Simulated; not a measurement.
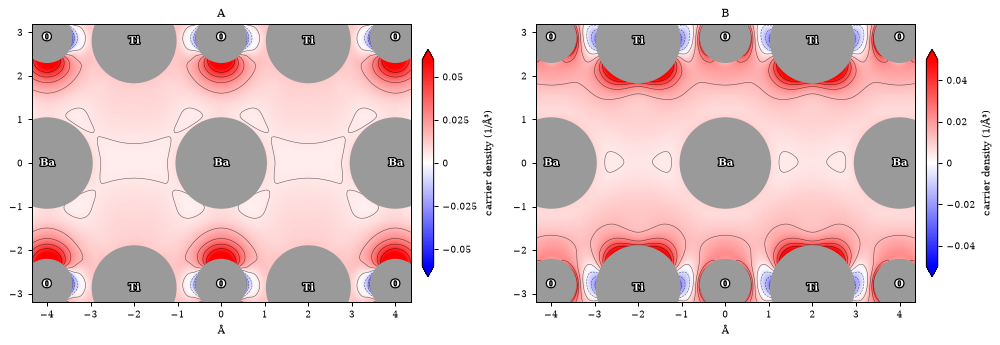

BaTiO₃, doped once with holes and once with electrons (0.2 e in the calculation's cell of 5 atoms, uniform background, atoms fixed). Each panel shows the carrier's density (positive where it sits) on the (101̄) plane of the conventional cell; grey discs cover the cores. Cores are masked to 1.0 Å (Ba), 1.0 Å (Ti) and 0.6 Å (O).

Space group P4mm; not relaxed (largest force 0.3 eV/Å); the calculation finds a residual pressure of about 2 GPa at this fixed cell.

The calculation used DFT PBE, scalar-relativistic, plane waves, PAW.

Q: Tell the hole from the electron.

A: A is the hole: outside the cores it is densest at the edge of the masked core of O; it divides as O about 70 %, Ba about 20 % and Ti about 10 %. B is the electron: outside the cores it is densest at the edge of the masked core of Ti; it divides as O about 55 %, Ti about 25 % and Ba about 20 %. Shares are sums over atomic cells sized by the Bader volumes, which fill 30 % (Ba), 10 % (Ti) and 55 % (O) of the cell, so only an excess over these marks a preference; they are shares of the net change, screening included, and the band-edge orbitals themselves can be more concentrated.

Run times: 33 s (hole) and 32 s (electron), on 2 threads of Intel(R) Xeon(R) Platinum 8259CL CPU @ 2.50GHz (Skylake/Cascade Lake), with other jobs on the host.
